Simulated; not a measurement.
System: LuHg, space group Pm-3m (No. 221).

Starting cell:
```cif
data_structure
_symmetry_space_group_name_H-M 'P 1'
_symmetry_Int_Tables_number 1
_cell_length_a 3.6070
_cell_length_b 3.6070
_cell_length_c 3.6070
_cell_angle_alpha 90.000
_cell_angle_beta 90.000
_cell_angle_gamma 90.000
_cell_volume 46.93
loop_
_atom_site_label
_atom_site_type_symbol
_atom_site_fract_x
_atom_site_fract_y
_atom_site_fract_z
_atom_site_occupancy
Lu1 Lu 0.50000 0.50000 0.50000 1
Hg1 Hg 0.00000 0.00000 0.00000 1
```

Calculation: periodic Kohn-Sham DFT of a crystal at fixed atoms, scaled to the stated factor times the given cell; pressure positive in compression, energy less spherical unpolarised free atoms. Level: PBE, no spin-orbit coupling.

- method: all-electron LAPW
- relativity: scalar
- k mesh: 11×11×11
- occupations: Fermi–Dirac
- smearing width: 0.08 eV
- basis error target: 1 (meV/atom)
- nucleus: Gaussian

V(given) is 23.46 Å³/atom.

Predict the energy less free atoms and pressure against V/V(given). The V/V(given) takes the values 0.941, 0.980, 1.000, 1.020, 1.060.

A third-order Birch–Murnaghan fit gives V0 = 24.37 Å³/atom, B0 = 71.4 GPa and B′ = 4.6. The energy less free atoms is −2.7332 eV/atom at V/V(given) 0.941 and −2.7894 eV/atom at 1.060; the lowest computed point is at V/V(given) 1.020 (−2.7898 eV/atom), and no other minimum shows. The pressure falls from 8.9 GPa at V/V(given) 0.941 to −1.4 GPa at 1.060, and changes sign near 1.040.

```json
{"V/V(given)": "0.941", "energy less free atoms (eV/atom)": "-2.7332", "pressure (GPa)": "8.9"}
{"V/V(given)": "0.980", "energy less free atoms (eV/atom)": "-2.7723", "pressure (GPa)": "4.7"}
{"V/V(given)": "1.000", "energy less free atoms (eV/atom)": "-2.7835", "pressure (GPa)": "3.0"}
{"V/V(given)": "1.020", "energy less free atoms (eV/atom)": "-2.7898", "pressure (GPa)": "1.3"}
{"V/V(given)": "1.060", "energy less free atoms (eV/atom)": "-2.7894", "pressure (GPa)": "-1.4"}
```

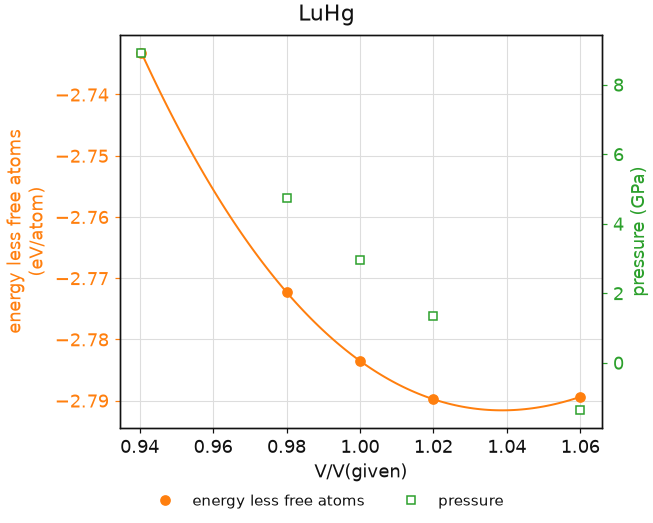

Keep in mind: no spin-orbit coupling on heavy atoms.

Timing: 5 timed runs behind this (inputs of 2 atoms) needed 15 to 19 s of wall time each (median 16 s), on one thread (processor not recorded). The program was a development build.
